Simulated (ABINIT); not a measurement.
## Optical-spectrum calculation, with input and output: Al (part 1 of 2)

Al (4 atoms in the cell), computed with Kohn-Sham DFT of a periodic cell, LDA, HGH LDA, no spin polarisation (ABINIT 10.8.3).

The structure derives from a Materials Project entry. The geometry was changed: volume scaled by 1.08.

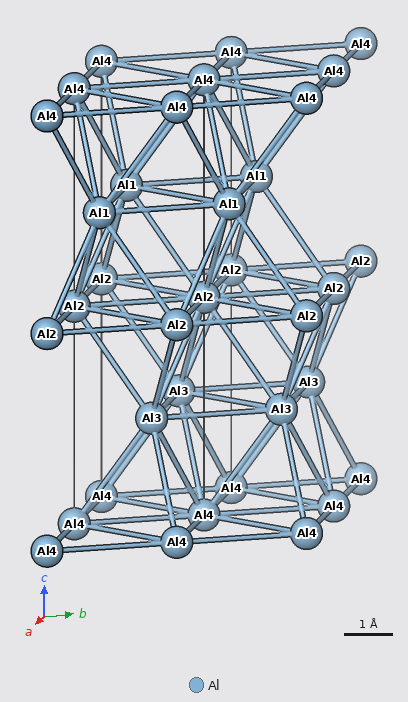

Figure 1. The structure (ball-and-stick view of the cell of the calculation, repeated 2 × 2 × 1, seen slightly off an axis; atoms are numbered from 1 in the order of the input). An atom can appear more than once, as a periodic image.

## Key numbers

- outcome: converged
- space group (tolerance 0.01 Å): P6₃/mmc (194)
- electrons treated: 12
- free energy: −228.2578 eV
- pressure: −5.97 GPa
- largest force (length of the vector): under 0.001 eV/Å
- hardware: 1 thread of Arm Neoverse V2, 112 GiB of memory available, shared host
- wall time: 54 s
- peak memory: 0.54 GiB

## Notes

Settings noted for this run: diemac set to 50.0; nnsclo set to 3. Points of doubt noted for this run: no intraband term. The cell is under a tension of 6.0 GPa at this level, so it is not at its volume of zero pressure.

## Input file
```
# Datasets
ndtset 3

# Pseudopotentials
pp_dirpath "./"
pseudos "Al.hgh"

# Structure
structure "poscar:POSCAR"
natom 4
chkprim 0
chksymtnons 0
tolsym 1.0e-6

# Plane-wave basis
ecut 14.0

# k points
ngkpt 18 18 4
nshiftk 1
shiftk 0.0 0.0 0.5
istwfk *1

# Exchange and correlation
ixc 7

# Bands and occupations
occopt 4
tsmear 0.136 eV

# SCF cycle
nstep 80
diemac 50.0
nnsclo 3

# Output
iomode 3
prteig 0
prtebands 0

# Dataset 1: ground state
nband1 10
tolvrs1 1.0e-12
prtden1 1
prtwf1 0
kptopt1 1

# Dataset 2: empty bands at fixed density
iscf2 -3
getden2 1
nband2 18
nbdbuf2 4
tolwfr2 1.0e-12
nstep2 120
prtden2 0
kptopt2 1

# Dataset 3: wave functions and velocity matrix elements in the full zone
optdriver3 8
wfk_task3 "wfk_optics_fullbz"
getwfk3 2
nband3 14
kptopt3 1
prtevk3 1
inclvkb3 2
```

## File POSCAR
```
Al
1.0
    2.9005402265      0.0000000000      0.0000000000
   -1.4502701132      2.5119415208      0.0000000000
    0.0000000000      0.0000000000      9.4246963176
Al
4
Direct
    0.6666666667      0.3333333333      0.7500000000  Al
    0.0000000000      0.0000000000      0.5000000000  Al
    0.3333333333      0.6666666667      0.2500000000  Al
    0.0000000000      0.0000000000      0.0000000000  Al
```

## File optic.abi
```
&FILES
 ddkfile_1 = 'runo_DS3_1_EVK.nc',
 ddkfile_2 = 'runo_DS3_2_EVK.nc',
 ddkfile_3 = 'runo_DS3_3_EVK.nc',
 wfkfile = 'runo_DS3_WFK.nc'
/
&PARAMETERS
 broadening = 0.001837,
 domega = 0.002,
 maxomega = 0.8,
 scissor = 0.000000,
 tolerance = 0.002
/
&COMPUTATIONS
 num_lin_comp = 2,
 lin_comp = 11,33,
 num_nonlin_comp = 0
/
```

Command:
```bash
abinit run.abi > log 2>&1
optic optic.abi > optic.log 2>&1
```

## What the program printed
```
.Version 10.8.3 of ABINIT
 DATASET    1 : space group P6_3/m m c (#194); Bravais hP (primitive hexag.)
================================================================================
 Values of the parameters that define the memory need for DATASET  1.
     intxc =       0    ionmov =       0      iscf =       7    lmnmax =       3
     lnmax =       3     mgfft =      60  mpssoang =       2    mqgrid =    3001
     natom =       4  nloc_mem =       1    nspden =       1   nspinor =       1
    nsppol =       1      nsym =      24    n1xccc =       0    ntypat =       1
    occopt =       4   xclevel =       1
       mpw =        1175          nfft =       24000          nkpt =          74
================================================================================
================================================================================

 DATASET    2 : space group P6_3/m m c (#194); Bravais hP (primitive hexag.)
================================================================================
 Values of the parameters that define the memory need for DATASET  2.
     intxc =       0    ionmov =       0      iscf =      -3    lmnmax =       3
     lnmax =       3     mgfft =      60  mpssoang =       2    mqgrid =    3001
     natom =       4  nloc_mem =       1    nspden =       1   nspinor =       1
    nsppol =       1      nsym =      24    n1xccc =       0    ntypat =       1
    occopt =       4   xclevel =       1
       mpw =        1175          nfft =       24000          nkpt =          74
================================================================================
================================================================================

 DATASET    3 : space group P6_3/m m c (#194); Bravais hP (primitive hexag.)
================================================================================
 Values of the parameters that define the memory need for DATASET  3.
     intxc =       0    ionmov =       0      iscf =       7    lmnmax =       3
     lnmax =       3     mgfft =      60  mpssoang =       2    mqgrid =    3001
     natom =       4  nloc_mem =       1    nspden =       1   nspinor =       1
    nsppol =       1      nsym =      24    n1xccc =       0    ntypat =       1
    occopt =       4   xclevel =       1
       mpw =        1175          nfft =       24000          nkpt =          74
================================================================================
================================================================================

--------------------------------------------------------------------------------
------------- Echo of variables that govern the present computation ------------
--------------------------------------------------------------------------------
 -outvars: echo values of preprocessed input variables --------
            acell      1.0000000000E+00  1.0000000000E+00  1.0000000000E+00 Bohr
              amu      2.69815390E+01
          chkprim           0
      chksymtnons           0
           diemac      5.00000000E+01
             ecut      1.40000000E+01 Hartree
           getden1          0
           getden2          1
           getden3          0
           getwfk1          0
           getwfk2          0
           getwfk3          2
             iscf1          7
             iscf2         -3
             iscf3          7
              ixc           7
           jdtset        1    2    3
                       outvar_i_n : Printing only first  50 k-points.
         kptrlatt       18    0    0      0   18    0      0    0    4
          kptrlen      7.12403794E+01
            natom           4
            nband1         10
            nband2         18
            nband3         14
           nbdbuf1          0
           nbdbuf2          4
           nbdbuf3          0
           ndtset           3
            ngfft          20      20      60
             nkpt          74
           nnsclo           3
            nstep1         80
            nstep2        120
            nstep3         80
             nsym          24
           ntypat           1
                       prtocc : prtvol=0, do not print more k-points.
                       prtocc : prtvol=0, do not print more k-points.
                       prtocc : prtvol=0, do not print more k-points.
           occopt           4
        optdriver1          0
        optdriver2          0
        optdriver3          8
           prtden1          1
           prtden2          0
           prtden3          1
        prtebands           0
           prteig           0
           prtevk1          0
           prtevk2          0
           prtevk3          1
            prtwf1          0
            prtwf2          1
            prtwf3          1
            rprim      5.4812266453E+00  0.0000000000E+00  0.0000000000E+00
                      -2.7406133225E+00  4.7468815186E+00  0.0000000000E+00
                       0.0000000000E+00  0.0000000000E+00  1.7810094860E+01
           shiftk      0.00000000E+00  0.00000000E+00  5.00000000E-01
          spgroup         194
           tolsym      1.00000000E-06
           tolvrs1     1.00000000E-12
           tolvrs2     0.00000000E+00
           tolvrs3     0.00000000E+00
           tolwfr1     0.00000000E+00
           tolwfr2     1.00000000E-12
           tolwfr3     0.00000000E+00
           tsmear      4.99790782E-03 Hartree
            typat      1  1  1  1
         wfk_task1          0
         wfk_task2          0
         wfk_task3          7
                       outvars : Printing only first  50 k-points.
           xangst      1.4502701133E+00  8.3731384027E-01  7.0685222382E+00
                       2.6835387858E-17 -1.3944076565E-16  4.7123481588E+00
                       3.3333428126E-11  1.6746276805E+00  2.3561740794E+00
                       2.6835387858E-17 -1.3944076565E-16  0.0000000000E+00
            xcart      2.7406133227E+00  1.5822938395E+00  1.3357571145E+01
                       5.0711533534E-17 -2.6350485786E-16  8.9050474301E+00
                       6.2991049995E-11  3.1645876791E+00  4.4525237150E+00
                       5.0711533534E-17 -2.6350485786E-16  0.0000000000E+00
             xred      6.6666666667E-01  3.3333333333E-01  7.5000000000E-01
                      -1.8503717077E-17 -5.5511151231E-17  5.0000000000E-01
                       3.3333333333E-01  6.6666666667E-01  2.5000000000E-01
                      -1.8503717077E-17 -5.5511151231E-17  0.0000000000E+00
            znucl       13.00000

================================================================================

 chkinp: Checking input parameters for consistency, jdtset=   1.

 chkinp: Checking input parameters for consistency, jdtset=   2.

 chkinp: Checking input parameters for consistency, jdtset=   3.

================================================================================
== DATASET  1 ==================================================================

--- !DatasetInfo
iteration_state: {dtset: 1, }
dimensions: {natom: 4, nkpt: 74, mband: 10, nsppol: 1, nspinor: 1, nspden: 1, mpw: 1175, }
cutoff_energies: {ecut:  14.0, pawecutdg:  -1.0, }
electrons: {nelect:   1.20000000E+01, charge:   0.00000000E+00, occopt:   4.00000000E+00, tsmear:   4.99790782E-03, }
meta: {optdriver: 0, ionmov: 0, optcell: 0, iscf: 7, paral_kgb: 0, }
...

 Exchange-correlation functional for the present dataset will be:
  LDA: Perdew-Wang 92 LSD fit to Ceperley-Alder data - ixc=7
  J.P.Perdew and Y.Wang, PRB 45, 13244 (1992)

 Real(R)+Recip(G) space primitive vectors, cartesian coordinates (Bohr,Bohr^-1):
 R(1)=  5.4812266  0.0000000  0.0000000  G(1)=  0.1824409  0.1053323  0.0000000
 R(2)= -2.7406133  4.7468815  0.0000000  G(2)=  0.0000000  0.2106646  0.0000000
 R(3)=  0.0000000  0.0000000 17.8100949  G(3)=  0.0000000  0.0000000  0.0561479
 Unit cell volume ucvol=  4.6339611E+02 bohr^3
 Angles (23,13,12)=  9.00000000E+01  9.00000000E+01  1.20000000E+02 degrees

 getcut: wavevector=  0.0000  0.0000  0.0000  ngfft=  20  20  60
         ecut(hartree)=     14.000   => boxcut(ratio)=   2.00012

--- Pseudopotential description ------------------------------------------------
- pspini: atom type   1  psp file is ./Al.hgh
  13.00000   3.00000     10605                znucl, zion, pspdat
    3    1    1    0      2001   0.00000      pspcod,pspxc,lmax,lloc,mmax,r2well

 pspatm : COMMENT -
  the projectors are not normalized,
  so that the KB energies are not consistent with
  definition in PRB44, 8503 (1991).
  However, this does not influence the results obtained hereafter.

  -4.01741245E+02                                ecore*ucvol(ha*bohr**3)
--------------------------------------------------------------------------------

================================================================================

--- !BeginCycle
iteration_state: {dtset: 1, }
solver: {iscf: 7, nstep: 80, nline: 4, wfoptalg: 0, }
tolerances: {tolvrs: 1.00E-12, }
...

     iter   Etot(hartree)      deltaE(h)  residm     vres2
 ETOT  1  -8.3872614333705    -8.387E+00 6.235E-03 4.866E+00
 ETOT  2  -8.3882950137794    -1.034E-03 1.972E-04 1.009E-01
 ETOT  3  -8.3883206916496    -2.568E-05 4.684E-05 1.795E-04
 ETOT  4  -8.3883207420649    -5.042E-08 3.948E-05 2.440E-06
 ETOT  5  -8.3883207428327    -7.678E-10 9.848E-06 9.616E-08
 ETOT  6  -8.3883207428638    -3.109E-11 9.763E-06 4.553E-10
 ETOT  7  -8.3883207428641    -2.824E-13 1.677E-06 1.678E-12
 ETOT  8  -8.3883207428640     3.020E-14 4.083E-06 1.188E-14

 At SCF step    8       vres2   =  1.19E-14 < tolvrs=  1.00E-12 =>converged.

 Cartesian components of stress tensor (hartree/bohr^3)
  sigma(1 1)=  2.00911725E-04  sigma(3 2)=  0.00000000E+00
  sigma(2 2)=  2.00911725E-04  sigma(3 1)=  0.00000000E+00
  sigma(3 3)=  2.06850276E-04  sigma(2 1)=  3.32401188E-14
```
